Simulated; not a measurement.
Input file:

```
crystal:
  lattice:
    - [-4.4510581761, 0.0, 0.0]
    - [-2.225529088, 3.8547294542, 2.7704392764]
    - [-2.225529088, 3.8547294542, -2.7704392764]
  atoms:
    - { symbol: Ti, position: [0.0, 0.5, 0.5] }
    - { symbol: Ti, position: [0.0, 0.0, 0.0] }
    - { symbol: Ti, position: [0.6883918377, 0.5622175483, 0.1044491183] }
    - { symbol: Ti, position: [0.6449414957, 0.0622175483, 0.6044491183] }
    - { symbol: Ti, position: [0.3550585043, 0.4377824517, 0.8955508817] }
    - { symbol: Ti, position: [0.3116081623, 0.9377824517, 0.3955508817] }
basis:
  ecutwfc: 520.0
kpoints:
  mp_grid: { grid: [10, 10, 10] }
hamiltonian:
  xc: lda
  pseudopotentials: { kind: paw, paw: { folder: soft_1 } }
scf:
  occupations: { method: gaussian, width: 0.15 }
output:
  forces: true
  stress: true
  eigenvalues: true
  write_density: true
  write_potential: true
  elf: true
  volumetric_format: npy
```

Run with:

```sh
dft run input.yaml --threads 4 --pin off --max-ram 8192MiB --backend cpu --events-out ev --progress --plain --runs-dir out
```

Below, planes, directions and counts refer to the conventional cell (a = 9.49 Å, b = 4.45 Å, c = 5.54 Å, α = 90.00°, β = 125.71°, γ = 90.00°).

Space group C2/c; a point of a scan over the structure, not its minimum; a cell that goes back to a database of computed crystals (as listed there, or changed since), not necessarily the ambient phase; not relaxed (largest force 0.4 eV/Å); computed without spin polarisation; PAW files of the earlier set (soft_1).

These are results of DFT LDA, scalar-relativistic, plane waves, PAW, not measurements.

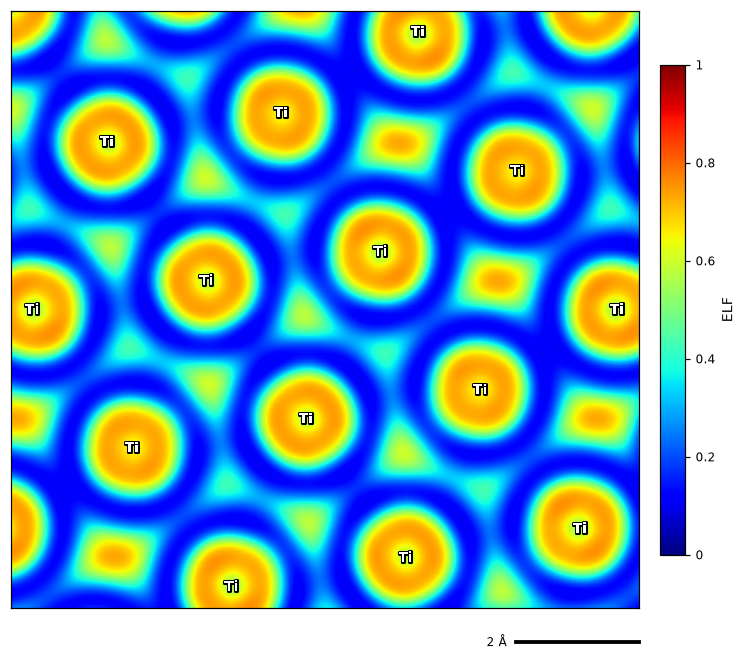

Ti. ELF on the (010) plane of the conventional cell.

Q: Interpret the plot.

A: Atoms in the plane: Ti.
Ti–Ti (2.59 Å): the ELF is about 0.10 at the midpoint: no shared electron pair shows on this line.
Ti–Ti (2.77 Å): the ELF is about 0.15 at the midpoint (no localised pair shows between them).
Ti–Ti (2.87 Å): the ELF is about 0.25 at the midpoint: no localised pair shows between them.
The ELF has a maximum of about 0.75 in the space between the atoms, 1.8 Å from four Ti atoms, on no atom or two-centre bond.
The features right at Ti lie inside the PAW spheres, where the map follows smoothed inner orbitals and isn't to be read closely.

The LDA single point behind this (6 atoms in its input) needed 64 s (wall time) on 4 threads of Arm Neoverse N1, with a peak memory of 1.2 GiB. The host was shared, so the time is rough. The program was a development build.
